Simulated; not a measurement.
**Geometry relaxation of Al16BP16 (charge +2) (part 3 of 3)**

Al16BP16 (defect cell, 33 atoms in the cell, total charge +2); DFT PBE, scalar-relativistic, plane waves, PAW, spin-polarised; cutoff 420 eV, 2×2×2 k-mesh, Gaussian smearing of 0.01 eV, collinear spins. The structure derives from a Materials Project entry. It belongs to a series of runs on one base structure; here: B interstitial, charge +2, atoms relaxed at the host's cell.

### File populations.tsv, continued
```
12	Al	1_3P	-	0.835458	0.828297
13	Al	0_3S	-	0.445116	0.434738
13	Al	1_3P	-	0.844423	0.818413
14	Al	0_3S	-	0.419378	0.418095
14	Al	1_3P	-	0.860747	0.859879
15	Al	0_3S	-	0.419378	0.418095
15	Al	1_3P	-	0.860747	0.859879
16	P	0_3S	-	0.668669	0.668701
16	P	1_3P	-	1.914774	1.913162
17	P	0_3S	-	0.667779	0.667481
17	P	1_3P	-	1.980540	1.975408
18	P	0_3S	-	0.667779	0.667481
18	P	1_3P	-	1.980540	1.975408
19	P	0_3S	-	0.667779	0.667481
19	P	1_3P	-	1.980540	1.975408
20	P	0_3S	-	0.667779	0.667481
20	P	1_3P	-	1.980540	1.975408
21	P	0_3S	-	0.667779	0.667481
21	P	1_3P	-	1.980540	1.975408
22	P	0_3S	-	0.667779	0.667481
22	P	1_3P	-	1.980540	1.975408
23	P	0_3S	-	0.667779	0.667481
23	P	1_3P	-	1.980540	1.975408
24	P	0_3S	-	0.667779	0.667481
24	P	1_3P	-	1.980540	1.975408
25	P	0_3S	-	0.668669	0.668701
25	P	1_3P	-	1.914774	1.913162
26	P	0_3S	-	0.667779	0.667481
26	P	1_3P	-	1.980540	1.975408
27	P	0_3S	-	0.667779	0.667481
27	P	1_3P	-	1.980540	1.975408
28	P	0_3S	-	0.668669	0.668701
28	P	1_3P	-	1.914774	1.913162
29	P	0_3S	-	0.668669	0.668701
29	P	1_3P	-	1.914774	1.913162
30	P	0_3S	-	0.667779	0.667481
30	P	1_3P	-	1.980540	1.975408
31	P	0_3S	-	0.667779	0.667481
31	P	1_3P	-	1.980540	1.975408
32	B	0_2S	-	0.654340	0.510860
32	B	1_2P	-	1.047946	1.030479
```

### Trajectory as extended XYZ (Å, eV, eV/Å), 4 frames, from step=1 to step=4
```
33
Lattice="5.5073 5.5073 5.5073 -5.5073 5.5073 -5.5073 -5.5073 -5.5073 5.5073" Properties=species:S:1:pos:R:3:forces:R:3 step=1 energy=-20874.51550
Al   -5.4270    2.7537    2.7537    0.1618   0.0000   0.0000
Al    0.0039    5.5034    0.0039   -0.2213   0.2213  -0.2213
Al   -2.7537    2.7537    5.5073    0.0000   0.0000   0.0000
Al   -0.0804    2.7537    2.7537   -0.1618   0.0000   0.0000
Al    2.7537    5.5877    2.7537    0.0000   0.1618   0.0000
Al   -5.5073   -2.7537    2.7537    0.0000   0.0000   0.0000
Al    0.0039    0.0039    5.5034   -0.2213  -0.2213   0.2213
Al    2.7537    2.7537    5.5877    0.0000   0.0000   0.1618
Al   -0.0039   -0.0039   -0.0039    0.2213   0.2213   0.2213
Al   -2.7537   -2.7537    5.4270    0.0000   0.0000  -0.1618
Al   -2.7537    5.5073    2.7537    0.0000   0.0000   0.0000
Al   -5.5073    2.7537   -2.7537    0.0000   0.0000   0.0000
Al   -2.7537    5.4270   -2.7537    0.0000  -0.1618   0.0000
Al   -5.5113    0.0039    0.0039    0.2213  -0.2213  -0.2213
Al   -2.7537    2.7537    0.0000    0.0000   0.0000   0.0000
Al   -2.7537    0.0000    2.7537    0.0000   0.0000   0.0000
P     4.0683    4.0683    4.0683   -0.3453  -0.3453  -0.3453
P    -1.3599    6.8672    1.3949    0.0510  -0.0510  -0.0261
P    -4.1475    4.1124   -4.1475   -0.0510   0.0261  -0.0510
P    -1.3949    4.1475    4.1475    0.0261   0.0510   0.0510
P    -4.1475    1.3949   -1.3599   -0.0510  -0.0261   0.0510
P    -1.3599    4.1124   -1.3599    0.0510   0.0261   0.0510
P    -1.3599    1.3949    6.8672    0.0510  -0.0261  -0.0510
P    -4.1475   -1.3599    1.3949   -0.0510   0.0510  -0.0261
P    -1.3949    1.3599    1.3599    0.0261  -0.0510  -0.0510
P     1.4391    4.0683    1.4391    0.3453  -0.3453   0.3453
P    -4.1475   -4.1475    4.1124   -0.0510  -0.0510   0.0261
P    -1.3599   -1.3599    4.1124    0.0510   0.0510   0.0261
P     1.4391    1.4391    4.0683    0.3453   0.3453  -0.3453
P    -6.9464    1.4391    1.4391   -0.3453   0.3453   0.3453
P    -4.1124    4.1475    1.3599   -0.0261   0.0510  -0.0510
P    -4.1124    1.3599    4.1475   -0.0261  -0.0510   0.0510
B     2.7537    2.7537    2.7537    0.0000   0.0000   0.0000
33
Lattice="5.5073 5.5073 5.5073 -5.5073 5.5073 -5.5073 -5.5073 -5.5073 5.5073" Properties=species:S:1:pos:R:3:forces:R:3 step=2 energy=-20874.60338
Al   -5.4072    2.7537    2.7537    0.0328   0.0000   0.0000
Al   -0.0008    5.5081   -0.0008   -0.0869   0.0869  -0.0869
Al   -2.7537    2.7537    5.5073    0.0000   0.0000   0.0000
Al   -0.1001    2.7537    2.7537   -0.0328   0.0000   0.0000
Al    2.7537    5.6075    2.7537    0.0000   0.0328   0.0000
Al   -5.5073   -2.7537    2.7537    0.0000   0.0000   0.0000
Al   -0.0008   -0.0008    5.5081   -0.0869  -0.0869   0.0869
Al    2.7537    2.7537    5.6075    0.0000   0.0000   0.0328
Al    0.0008    0.0008    0.0008    0.0869   0.0869   0.0869
Al   -2.7537   -2.7537    5.4072    0.0000   0.0000  -0.0328
Al   -2.7537    5.5073    2.7537    0.0000   0.0000   0.0000
Al   -5.5073    2.7537   -2.7537    0.0000   0.0000   0.0000
Al   -2.7537    5.4072   -2.7537    0.0000  -0.0328   0.0000
Al   -5.5066   -0.0008   -0.0008    0.0869  -0.0869  -0.0869
Al   -2.7537    2.7537    0.0000    0.0000   0.0000   0.0000
Al   -2.7537    0.0000    2.7537    0.0000   0.0000   0.0000
P     4.0478    4.0478    4.0478   -0.1792  -0.1792  -0.1792
P    -1.3541    6.8614    1.3987    0.0102  -0.0102   0.0015
P    -4.1532    4.1086   -4.1532   -0.0102  -0.0015  -0.0102
P    -1.3987    4.1532    4.1532   -0.0015   0.0102   0.0102
P    -4.1532    1.3987   -1.3541   -0.0102   0.0015   0.0102
P    -1.3541    4.1086   -1.3541    0.0102  -0.0015   0.0102
P    -1.3541    1.3987    6.8614    0.0102   0.0015  -0.0102
P    -4.1532   -1.3541    1.3987   -0.0102   0.0102   0.0015
P    -1.3987    1.3541    1.3541   -0.0015  -0.0102  -0.0102
P     1.4595    4.0478    1.4595    0.1792  -0.1792   0.1792
P    -4.1532   -4.1532    4.1086   -0.0102  -0.0102  -0.0015
P    -1.3541   -1.3541    4.1086    0.0102   0.0102  -0.0015
P     1.4595    1.4595    4.0478    0.1792   0.1792  -0.1792
P    -6.9668    1.4595    1.4595   -0.1792   0.1792   0.1792
P    -4.1086    4.1532    1.3541    0.0015   0.0102  -0.0102
P    -4.1086    1.3541    4.1532    0.0015  -0.0102   0.0102
B     2.7537    2.7537    2.7537    0.0000   0.0000   0.0000
33
Lattice="5.5073 5.5073 5.5073 -5.5073 5.5073 -5.5073 -5.5073 -5.5073 5.5073" Properties=species:S:1:pos:R:3:forces:R:3 step=3 energy=-20874.62905
Al   -5.3989    2.7537    2.7537    0.0140   0.0000   0.0000
Al   -0.0022    5.5096   -0.0022   -0.0149   0.0149  -0.0149
Al   -2.7537    2.7537    5.5073    0.0000   0.0000   0.0000
Al   -0.1084    2.7537    2.7537   -0.0140   0.0000   0.0000
Al    2.7537    5.6158    2.7537    0.0000   0.0140   0.0000
Al   -5.5073   -2.7537    2.7537    0.0000   0.0000   0.0000
Al   -0.0022   -0.0022    5.5096   -0.0149  -0.0149   0.0149
Al    2.7537    2.7537    5.6158    0.0000   0.0000   0.0140
Al    0.0022    0.0022    0.0022    0.0149   0.0149   0.0149
Al   -2.7537   -2.7537    5.3989    0.0000   0.0000  -0.0140
Al   -2.7537    5.5073    2.7537    0.0000   0.0000   0.0000
Al   -5.5073    2.7537   -2.7537    0.0000   0.0000   0.0000
Al   -2.7537    5.3989   -2.7537    0.0000  -0.0140   0.0000
Al   -5.5051   -0.0022   -0.0022    0.0149  -0.0149  -0.0149
Al   -2.7537    2.7537    0.0000    0.0000   0.0000   0.0000
Al   -2.7537    0.0000    2.7537    0.0000   0.0000   0.0000
P     4.0245    4.0245    4.0245    0.0126   0.0126   0.0126
P    -1.3524    6.8597    1.4020    0.0092  -0.0092  -0.0046
P    -4.1550    4.1054   -4.1550   -0.0092   0.0046  -0.0092
P    -1.4020    4.1550    4.1550    0.0046   0.0092   0.0092
P    -4.1550    1.4020   -1.3524   -0.0092  -0.0046   0.0092
P    -1.3524    4.1054   -1.3524    0.0092   0.0046   0.0092
P    -1.3524    1.4020    6.8597    0.0092  -0.0046  -0.0092
P    -4.1550   -1.3524    1.4020   -0.0092   0.0092  -0.0046
P    -1.4020    1.3524    1.3524    0.0046  -0.0092  -0.0092
P     1.4828    4.0245    1.4828   -0.0126   0.0126  -0.0126
P    -4.1550   -4.1550    4.1054   -0.0092  -0.0092   0.0046
P    -1.3524   -1.3524    4.1054    0.0092   0.0092   0.0046
P     1.4828    1.4828    4.0245   -0.0126  -0.0126   0.0126
P    -6.9902    1.4828    1.4828    0.0126  -0.0126  -0.0126
P    -4.1054    4.1550    1.3524   -0.0046   0.0092  -0.0092
P    -4.1054    1.3524    4.1550   -0.0046  -0.0092   0.0092
B     2.7537    2.7537    2.7537    0.0000   0.0000   0.0000
33
Lattice="5.5073 5.5073 5.5073 -5.5073 5.5073 -5.5073 -5.5073 -5.5073 5.5073" Properties=species:S:1:pos:R:3:forces:R:3 step=4 energy=-20874.62905
Al   -5.3989    2.7537    2.7537    0.0140   0.0000   0.0000
Al   -0.0022    5.5096   -0.0022   -0.0149   0.0149  -0.0149
Al   -2.7537    2.7537    5.5073    0.0000   0.0000   0.0000
Al   -0.1084    2.7537    2.7537   -0.0140   0.0000   0.0000
Al    2.7537    5.6158    2.7537    0.0000   0.0140   0.0000
Al   -5.5073   -2.7537    2.7537    0.0000   0.0000   0.0000
Al   -0.0022   -0.0022    5.5096   -0.0149  -0.0149   0.0149
Al    2.7537    2.7537    5.6158    0.0000   0.0000   0.0140
Al    0.0022    0.0022    0.0022    0.0149   0.0149   0.0149
Al   -2.7537   -2.7537    5.3989    0.0000   0.0000  -0.0140
Al   -2.7537    5.5073    2.7537    0.0000   0.0000   0.0000
Al   -5.5073    2.7537   -2.7537    0.0000   0.0000   0.0000
Al   -2.7537    5.3989   -2.7537    0.0000  -0.0140   0.0000
Al   -5.5051   -0.0022   -0.0022    0.0149  -0.0149  -0.0149
Al   -2.7537    2.7537    0.0000    0.0000   0.0000   0.0000
Al   -2.7537    0.0000    2.7537    0.0000   0.0000   0.0000
P     4.0245    4.0245    4.0245    0.0126   0.0126   0.0126
P    -1.3524    6.8597    1.4020    0.0092  -0.0092  -0.0046
P    -4.1550    4.1054   -4.1550   -0.0092   0.0046  -0.0092
P    -1.4020    4.1550    4.1550    0.0046   0.0092   0.0092
P    -4.1550    1.4020   -1.3524   -0.0092  -0.0046   0.0092
P    -1.3524    4.1054   -1.3524    0.0092   0.0046   0.0092
P    -1.3524    1.4020    6.8597    0.0092  -0.0046  -0.0092
P    -4.1550   -1.3524    1.4020   -0.0092   0.0092  -0.0046
P    -1.4020    1.3524    1.3524    0.0046  -0.0092  -0.0092
P     1.4828    4.0245    1.4828   -0.0126   0.0126  -0.0126
P    -4.1550   -4.1550    4.1054   -0.0092  -0.0092   0.0046
P    -1.3524   -1.3524    4.1054    0.0092   0.0092   0.0046
P     1.4828    1.4828    4.0245   -0.0126  -0.0126   0.0126
P    -6.9902    1.4828    1.4828    0.0126  -0.0126  -0.0126
P    -4.1054    4.1550    1.3524   -0.0046   0.0092  -0.0092
P    -4.1054    1.3524    4.1550   -0.0046  -0.0092   0.0092
B     2.7537    2.7537    2.7537    0.0000   0.0000   0.0000
```

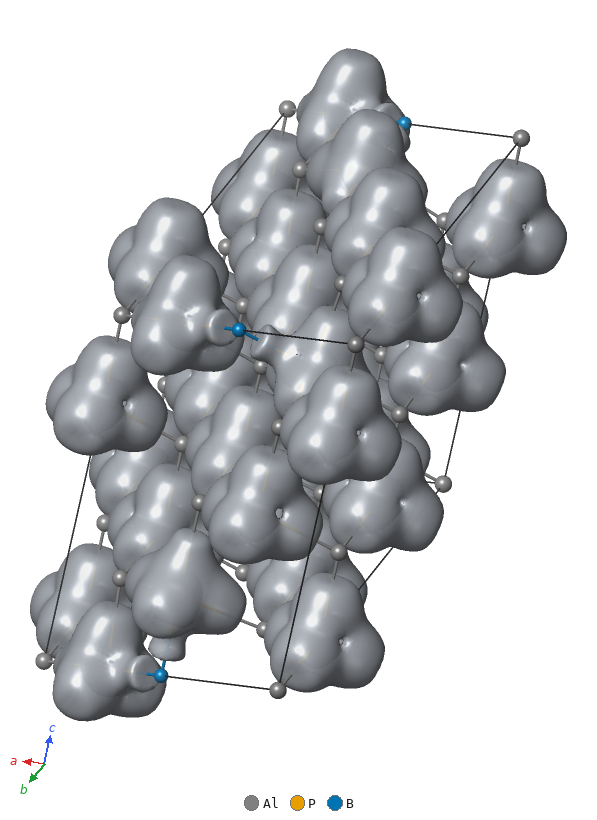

Figure 1. Isosurface of the ELF at 0.7 (grey), seen at an oblique angle. Only the valence region is drawn (cores and ρ < 0.01 e/Å³ removed). Sticks mark near contacts. The outline is the calculation cell. The plotted fields are those of the smooth pseudo-waves, so they aren't physical inside the PAW spheres.

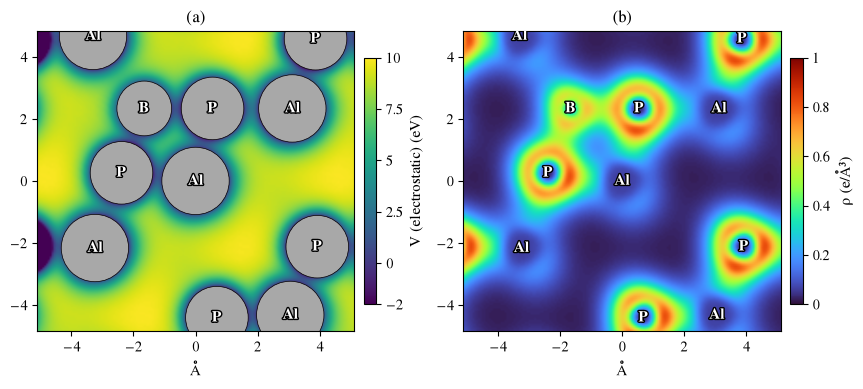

Figure 2. (a) electrostatic potential energy of an electron; (b) valence charge density (pseudo) on the (011̄) plane of the calculation cell. Grey discs, where drawn, cover atomic cores. The plane passes through Al, P and B nuclei. B–P (2.20 Å): ρ at the midpoint is about 0.55 e/Å³. Al–P (2.37 Å): the density is about 0.51 e/Å³ at the midpoint. Al–P (2.57 Å): ρ is about 0.34 e/Å³ halfway. Away from the nuclei the density in this plane falls to 0.02 e/Å³ at its lowest. Outside the cores the potential energy rises away from the atoms and is highest about 2.4 Å from the nearest atoms; outside the discs it spans about 11 eV, and its zero is arbitrary.

The PBE relaxation behind this (33 atoms in its input) needed 37 s of wall time on 4 threads of Intel Xeon Platinum 8488C (Sapphire Rapids), with a peak memory of 1.7 GiB. Command: `dft run input.yaml --threads 4 --pin off --max-ram 6144MiB --backend cpu --events-out ev --progress --plain --runs-dir out`. The machine was shared with other jobs. The program was a development build.
